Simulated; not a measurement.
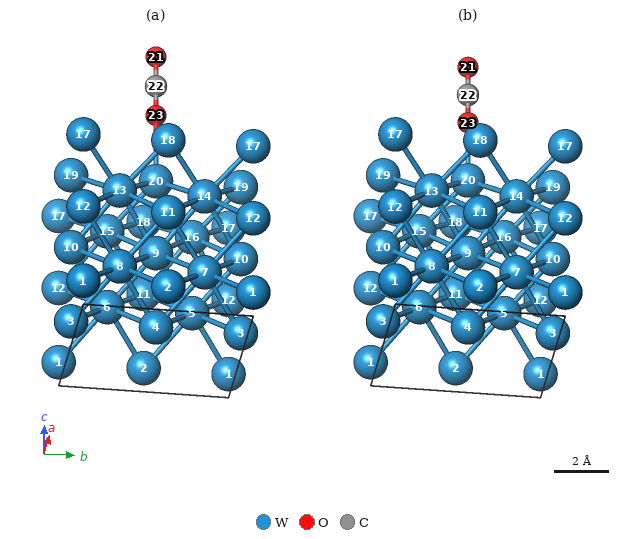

The structure of a slab of composition W20CO2 (cut from the Im-3m phase) before (left) and after (right) a constrained relaxation, at one scale.

The picture is a ball-and-stick view of the cell of the calculation, outlined in the plane, without the vacuum (origin shifted), seen from a free direction.

Case: 1 CO2 a cell, donor, over a top W site. The slab is the (1 0 0) face of W with CO2 on it. 8 atoms are held fixed.

Level of theory: DFT PBE, scalar-relativistic, plane waves, PAW.

The input:
```yaml
crystal:
  lattice:
    - [6.3671172895, 0.0, 0.0]
    - [0.0, 6.3671172895, 0.0]
    - [0.0, 0.0, 26.8421172895]
  atoms:
    - { symbol: W, position: [0.25, 0.75, 0.2980390821] }
    - { symbol: W, position: [0.25, 0.25, 0.2980390821] }
    - { symbol: W, position: [0.75, 0.75, 0.2980390821] }
    - { symbol: W, position: [0.75, 0.25, 0.2980390821] }
    - { symbol: W, position: [0.5, 0.5, 0.3573406382] }
    - { symbol: W, position: [0.5, 0.0, 0.3573406382] }
    - { symbol: W, position: [0.0, 0.5, 0.3573406382] }
    - { symbol: W, position: [0.0, 0.0, 0.3573406382] }
    - { symbol: W, position: [0.75, 0.25, 0.4150085392] }
    - { symbol: W, position: [0.75, 0.75, 0.4150085392] }
    - { symbol: W, position: [0.25, 0.25, 0.4150085392] }
    - { symbol: W, position: [0.25, 0.75, 0.4150085392] }
    - { symbol: W, position: [0.0, 0.0, 0.4768835798] }
    - { symbol: W, position: [0.0, 0.5, 0.4768835798] }
    - { symbol: W, position: [0.5, 0.0, 0.4768835798] }
    - { symbol: W, position: [0.5, 0.5, 0.4768835798] }
    - { symbol: W, position: [0.25, 0.75, 0.5284658654] }
    - { symbol: W, position: [0.25, 0.25, 0.5284658654] }
    - { symbol: W, position: [0.75, 0.75, 0.5284658654] }
    - { symbol: W, position: [0.75, 0.25, 0.5284658654] }
    - { symbol: O, position: [0.75, 0.25, 0.7242402875] }
    - { symbol: C, position: [0.75, 0.25, 0.678137367] }
    - { symbol: O, position: [0.75, 0.25, 0.6320344464] }
basis:
  ecutwfc: 420
kpoints:
  mp_grid: { grid: [3, 3, 1] }
hamiltonian:
  xc: pbe
scf:
  occupations: { method: gaussian, width: 0.1 }
output:
  forces: true
  eigenvalues: true
  write_density: true
  write_potential: true
  elf: true
  volumetric_format: npy
relax:
  adjacent_minimum: "off"
  f_tol: 0.04
  max_steps: 100
  constraints: [{ sites: [0, 1, 2, 3, 4, 5, 6, 7] }]
efield:
  axis: 3
  dipole_correction: true
  ramp_width: 0.04
```

Command:
```bash
dft run input.yaml --threads 4 --pin off --max-ram 10240MiB --backend cpu --events-out ev --progress --plain --runs-dir out
```

**Describe what moved and what it gained.**

The energy falls by 0.406 eV per cell of the calculation in 5 accepted moves (8 points after the start). Largest force component left free by the constraints: 5.5 eV/Å at the start, 0.0073 eV/Å at the end. The line search rejected the trial steps at points 2, 4 of the run, counted from 0. 1 step only repeated the SCF at the same geometry. The largest move is that of O21, 0.44 Å along the normal (−c). By element the largest moves are O 0.44 Å, C 0.37 Å, W 0.03 Å. The cell stays as it was. Some distances before and after: W20–O23 2.780 → 2.444 Å, C22–O23 1.237 → 1.174 Å, W9–W20 3.045 → 3.074 Å, W13–W20 2.643 → 2.657 Å. The run took 99 s on 4 threads of Intel(R) Xeon(R) 6975P-C (Granite Rapids), with other jobs on the host, peak memory 2.6 GiB.

Limits of the set-up: the periodic images lie only 6.4 Å apart, so the values are limited by the cell's size.
